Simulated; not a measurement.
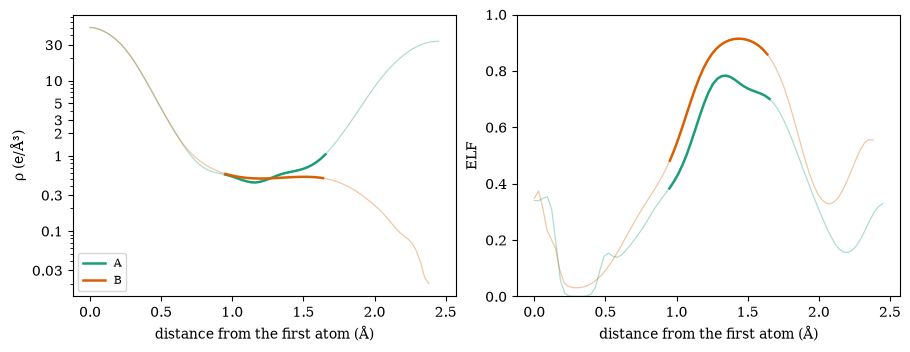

The picture shows: Ga₁₆SiAs₁₅ (cell with a defect). Valence charge density (pseudo) and electron localisation function along straight lines between neighbouring atoms. Thin, pale parts lie inside the atomic spheres.

The program warned that a starting moment wasn't kept; spin-polarised, but the moments vanished.

Method: DFT PBEsol, scalar-relativistic, plane waves, PAW.

Core electrons are frozen (PAW), and the valence fields are smoothed inside the atomic spheres.

Which curve belongs to which contact (Ga–As and Ga–Si)? The first atom named is at distance zero.

Curve A: Ga–As (2.45 Å): the density is about 0.47 e/Å³ at the midpoint; the ELF peaks at about 0.80 between the atoms. Curve B: Ga–Si (2.38 Å): the density is about 0.5 e/Å³ at the midpoint; the ELF peaks at about 0.90 between the atoms.

Run time: the PBEsol relaxation behind this (32 atoms in its input) took 22 min on 4 threads of Intel Xeon at 2.1 GHz (Emerald Rapids), with a peak memory of 5.9 GiB. The host was shared with other jobs. The program was a development build.
